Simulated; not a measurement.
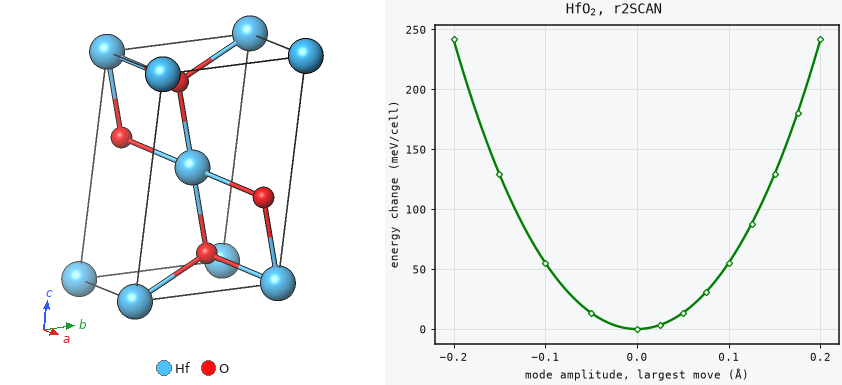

Plotted: energy change against mode amplitude for HfO₂, space group Fm-3m (No. 225). The cell is drawn beside the plot.

Starting cell:
```yaml
crystal:
  lattice:
    - [0.00000, -2.52916, -2.52916]
    - [-2.52916, 0.00000, -2.52916]
    - [2.52916, 2.52916, -5.05832]
  atoms:
    - { symbol: Hf, position: [0.50000, 0.50000, 0.50000] }
    - { symbol: Hf, position: [0.00000, 0.00000, 0.00000] }
    - { symbol: O, position: [0.12500, 0.12500, 0.62500] }
    - { symbol: O, position: [0.62500, 0.62500, 0.12500] }
    - { symbol: O, position: [0.37500, 0.37500, 0.87500] }
    - { symbol: O, position: [0.87500, 0.87500, 0.37500] }
```

Displacement pattern for amplitude 1 (x, y, z for each atom, in the order of the cell):
```
atom      x      y      z
 Hf1  -0.41  -0.41  -0.82
 Hf2   0.41   0.41   0.82
  O3  -0.05  -0.05  -0.10
  O4   0.05   0.05   0.10
  O5   0.05   0.05   0.10
  O6  -0.05  -0.05  -0.10
```

Method: a normal mode of the cell frozen into a crystal at growing amplitude, by plane-wave density functional theory with PAW datasets, free energies less that of the undisturbed cell, pressure positive in compression; scalar-relativistic. Level: r2SCAN, no spin polarisation.

wave cutoff 500 eV; k mesh 6×6×8; occupations Gaussian; smearing width 0.05 eV; k shift (0, 0, 0) (mesh steps); start relaxed.

The points at mode amplitude −0.15, −0.05, 0.1 and 0.2 follow from computed ones by symmetry.

From this curve and the settings, what does the calculation give for the force along the mode, pressure and gap on the k mesh at the same points?

The force along the mode falls from 2.69 eV/Å at mode amplitude −0.200 Å to −2.69 eV/Å at 0.200 Å, and changes sign near 0.000 Å. The pressure goes from 3.582 GPa at mode amplitude −0.200 Å to 3.582 GPa at 0.200 Å, not monotonically, with a low of 0.021 GPa at 0.000 Å. The gap on the k mesh stays open and runs from 4.520 eV at mode amplitude −0.200 Å to 4.520 eV at 0.200 Å, with its least value, 4.303 eV, at 0.000 Å.

```
mode amplitude, largest move (Å)  force along the mode (eV/Å)  pressure (GPa)  gap on the k mesh (eV)
                          -0.200                         2.69           3.582                   4.520
                          -0.150                         1.84           1.997                   4.428
                          -0.100                         1.14           0.890                   4.360
                          -0.050                         0.54           0.237                   4.317
                           0.000                         0.00           0.021                   4.303
                           0.025                        -0.27           0.075                   4.307
                           0.050                        -0.54           0.237                   4.317
                           0.075                        -0.83           0.508                   4.335
                           0.100                        -1.14           0.890                   4.360
                           0.125                        -1.48           1.386                   4.391
                           0.150                        -1.84           1.997                   4.428
                           0.175                        -2.24           2.728                   4.471
                           0.200                        -2.69           3.582                   4.520
```

Timing: 9 of the runs behind this (r2SCAN single point; inputs of 6 atoms) took 11 to 19 s of wall time each (median 13 s), on 2 threads of virtual AMD Turin (Zen 5). Launch command: `dft run input.yaml --threads 2 --pin off --max-ram 5120MiB --backend cpu --events-out ev --progress --plain --runs-dir out`. The hosts were shared, and the program was a development build.
